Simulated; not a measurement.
**BaTe: single-point calculation**

The run: single-point calculation of BaTe (2 atoms in the cell). Method and program: DFT, PBE, plane waves, PAW, no spin polarisation.

The structure derives from an entry of the Crystallography Open Database. The geometry comes from this level: r2SCAN. It belongs to a series of runs on one base structure; here: scf.occupations = fermi_dirac 0.001. Figures and captions count atoms from 1; the log counts them from 0 in places.

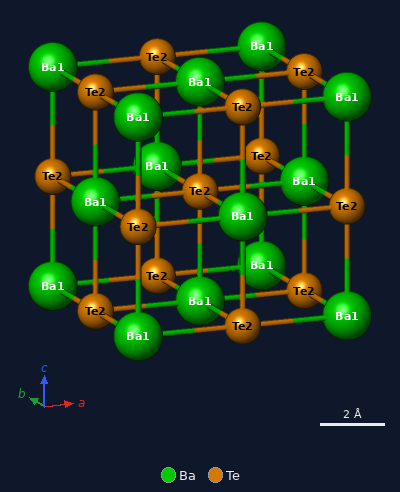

Fig. 1: The structure as given in the input (ball-and-stick view of the cell 4 times as large as that of the calculation, set on its symmetry axes, seen slightly off an axis; atoms are numbered from 1 in the order of the input). An atom can appear more than once, as a periodic image. Near neighbours in the periodic cell (some may lie outside the picture): Ba has 6 Te at 3.53 Å; Te has 6 Ba at 3.53 Å.

Key numbers:

| quantity | value |
| --- | --- |
| outcome | converged |
| space group (tolerance 0.01 Å) | Fm-3m (225) |
| electrons treated | 26 |
| free energy | −12933.1303 eV |
| Fermi energy | 6.940 eV |
| gap on the k-point mesh | 1.65 eV |
| pressure | 0.04 GPa |
| largest force (length of the vector) | under 0.001 eV/Å |
| hardware | 4 threads of Arm Neoverse V1, 112 GiB of memory available, shared host |
| wall time | 0.51 s (CPU time 1.5 s) |
| peak memory | 0.35 GiB |

Settings noted for this run: scf.occupations = fermi_dirac 0.001.

Input:
```yaml
crystal:
  lattice:
    - [0.0, 3.532379313, 3.532379313]
    - [3.532379313, 0.0, 3.532379313]
    - [3.532379313, 3.532379313, 0.0]
  atoms:
    - { symbol: Ba, position: [0.0, 0.0, 0.0] }
    - { symbol: Te, position: [0.5, 0.5, 0.5] }
kpoints:
  mp_grid: { grid: [4, 4, 4] }
hamiltonian:
  xc: pbe
scf:
  occupations: { method: fermi_dirac, width: 0.001 }
  n_extra_bands: 4
output:
  forces: true
  stress: true
  eigenvalues: true
```

Command:
```bash
dft run input.yaml --threads 4 --pin off --max-ram 3686MiB --backend cpu --events-out ev --progress --plain --runs-dir out
```

Log:
```
scf.n_extra_bands = 4 over 13 filled bands (N_el = 26.0): the run solves 17 bands
Engine: dft, aarch64-unknown-linux-gnu
Pseudopotentials: kind: paw
Pseudopotential: Ba, paw, valence charge 10, recommended cutoff 420 eV (normal), Ba.paw
Pseudopotential: Te, paw, valence charge 16, recommended cutoff 420 eV (normal), Te.paw
Functional definition: PBE
  parameter kappa = 0.804
  parameter beta = 0.06672455060314922
  exchange = pbe_x(kappa = kappa, mu = beta*pi^2/3)
  correlation = pbe_c(beta = beta)
Crystal: 2 atoms, lattice volume = 88.152 Å³
Basis set: ecut = 420 eV, 1759 PW (Γ), exchange–correlation on 72×72×72 points (8 copies of the dense FFT grid, shifted against one another)
Bands: 17, of which v1, the nominal top of the filled ones, is band 13 counted from 1 (12 counted from 0)
Symmetry: 48 space group operations
Space group: Fm-3m (ITA 225), of the structure as read, at distance tolerance 4.5e-5 Å
k-points: 8 of 64
Non-local potential: Ba, projectors of the file, l = 0: 3, l = 1: 2, l = 2: 2, l = 3: 2
Non-local potential: Te, projectors of the file, l = 0: 2, l = 1: 2, l = 2: 2, l = 3: 2
PAW form: soft (Blöchl's): semilocal exchange-correlation on the pseudo side does not see the compensation charge
PAW one-centre angular grid: Ba, 194 points (default); XC on 64 Gauss nodes
PAW one-centre angular grid: Te, 590 points (default); XC on 64 Gauss nodes
Initial density: superposition of atomic densities (neutral atoms: chi_scale 0, normalization atom), corrected by the library's trained network
Initial wavefunctions: pseudopotential atomic-orbital guess
Functional: x = pbe(κ = 0.804, μ = 0.2195149727645171), c = pbe(β = 0.06672455060314922)
SCF iter   1: F=—  HF=-12933.130556 eV  |F-HF|=—  |Δ(HF+E_count)|=         —  Δρ=5.15e-4  dr2=5.34e-4  ethr=1.77e-3  ⟨swp⟩=10.2  Hψ=908  notcnv=0
preconditioner: auto → none  [insulator: Δε(μ)=1.628 eV  Ē_g=11.189 eV  σ=0.001 eV  W_gap=1.00  n_scr=14 (ndim 8)  ℏωp=14.8 eV  f_vac=0.013  D(μ)=0.00/eV (n_scr^D=0)  ε∞_Penn≈2.7]
SCF iter   2: F=—  HF=-12933.130218 eV  |F-HF|=—  |Δ(HF+E_count)|=   3.38e-4  Δρ=1.84e-4  dr2=3.41e-5  ethr=2.05e-6  ⟨swp⟩=3.4  Hψ=382  notcnv=0
SCF iter   3: F=—  HF=-12933.130268 eV  |F-HF|=—  |Δ(HF+E_count)|=   4.94e-5  Δρ=7.02e-5  dr2=5.81e-6  ethr=1.31e-7  ⟨swp⟩=3.9  Hψ=296  notcnv=0
SCF iter   4: F=—  HF=-12933.130275 eV  |F-HF|=—  |Δ(HF+E_count)|=   7.04e-6  Δρ=4.32e-5  dr2=3.84e-6  ethr=2.24e-8  ⟨swp⟩=3.0  Hψ=300  notcnv=0
SCF iter   5: F=—  HF=-12933.130274 eV  |F-HF|=—  |Δ(HF+E_count)|=   6.18e-7  Δρ=2.62e-5  dr2=1.51e-6  ethr=1.48e-8  ⟨swp⟩=2.1  Hψ=171  notcnv=0
SCF iter   6: F=—  HF=-12933.130274 eV  |F-HF|=—  |Δ(HF+E_count)|=   4.21e-7  Δρ=1.07e-5  dr2=2.65e-7  ethr=5.83e-9  ⟨swp⟩=2.0  Hψ=162  notcnv=0
SCF iter   7: F=-12933.130273 eV  HF=-12933.130273 eV  |F-HF|=3.61e-9  |Δ(HF+E_count)|=   1.01e-7  Δρ=1.28e-6  dr2=3.49e-9  ethr=3.85e-10  ⟨swp⟩=4.9  Hψ=486  notcnv=0
SCF 1 converged in 7 iterations: F = -12933.130273 eV  dr2 = 3.49e-9
  greatest PAW one-centre occupation: 0.998 electrons in one spin orbital (limit 2), on the Te atom at site 1 (counted from 0), in its partial waves of l = 2
SCF converged after 7 iterations
Free energy (F): -12933.130273 eV
Harris-Foulkes:  -12933.130273 eV  (|F-HF|=3.61e-9)
Internal energy: -12933.130273 eV  (E = F + TS)
E sigma→0 (E₀):  -12933.130273 eV
Fermi energy:    6.940467 eV
--- Per-component energies (eV) ---
  E_band       = -340.973123
  E_kinetic    = 349.060415
  E_local      = -1877.714001  (includes V_loc(G=0)·N_el)
  E_nonlocal   = -252.977045
  E_hartree    = 1049.076510
  E_xc         = -292.995872
  E_vxc        = -240.579677  (∫ρ·V_xc dr)
  E_paw        = -9888.783327  (= ΣΔE_a)
  E_vpaw       = -416.918895  (= ΣTr[D̂ρ^β])
  E_aug_tail   = -0.000183  (compensation charges beyond the density's cutoff)
  E_ewald      = -2018.796770
  E_smearing   = -0.000000  (= −TS)
  E_closure    = 0.000000  (closes the sum)
  Σ components = -12933.130273   (vs F -12933.130273, Δ=0.00e0)
--- Forces (eV/Å), atoms counted from 1 ---
  atom   1  Ba    -0.00000000     0.00000000     0.00000000
  atom   2  Te     0.00000000    -0.00000000     0.00000000
  max |Σ_I F_I| component: 2.75e-29 eV/Å
--- Stress (GPa, compression-positive) ---
        0.041973       0.000000       0.000000
        0.000000       0.041973      -0.000000
       -0.000000       0.000000       0.041973
  P = ⅓ Tr σ = 0.0420 GPa (0.420 kbar)
--- Band table (eV; the first three rows and the last of 8) ---
  k-point 0: bands = ["-28.7515", "-28.7515", "-28.7432", "-28.7432", "-28.7432", "-20.8793", "-6.0266", "-6.0266", "-6.0266", "-3.3140", "6.1154", "6.1154", "6.1154", "8.9838", "9.1303", "9.1303", "9.1303"]
  k-point 1: bands = ["-28.7515", "-28.7515", "-28.7431", "-28.7431", "-28.7431", "-20.8736", "-6.2269", "-6.0317", "-6.0317", "-2.9771", "4.8362", "5.5180", "5.5180", "9.2604", "9.8005", "9.8005", "10.8614"]
  k-point 2: bands = ["-28.7515", "-28.7515", "-28.7431", "-28.7430", "-28.7430", "-20.8679", "-6.3968", "-6.0367", "-6.0367", "-2.6557", "4.0158", "5.0992", "5.0992", "10.2264", "10.8753", "11.0196", "11.0196"]
  k-point 7: bands = ["-28.7517", "-28.7515", "-28.7431", "-28.7431", "-28.7429", "-20.8638", "-6.1582", "-6.1572", "-6.1572", "-2.9395", "4.9341", "5.2409", "5.2409", "9.6335", "9.6335", "10.9172", "11.1956"]
```

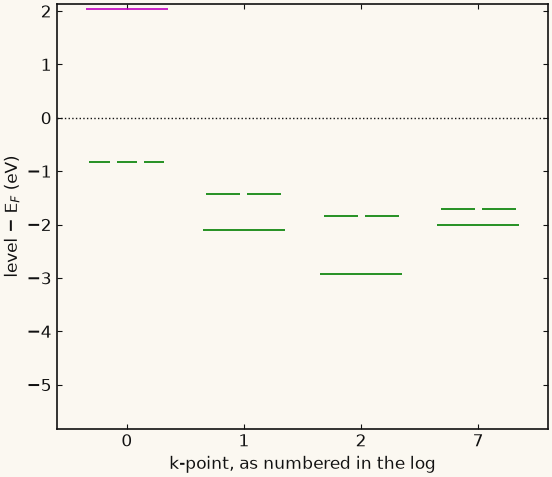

Fig. 2: Kohn–Sham levels near the Fermi level (dotted) at the few k-points that the log prints; levels within 0.02 eV of each other stand side by side. Among these points the highest filled and lowest empty levels are 2.87 eV apart; the gap on the full mesh, 1.65 eV, has an edge at a point that isn't printed.
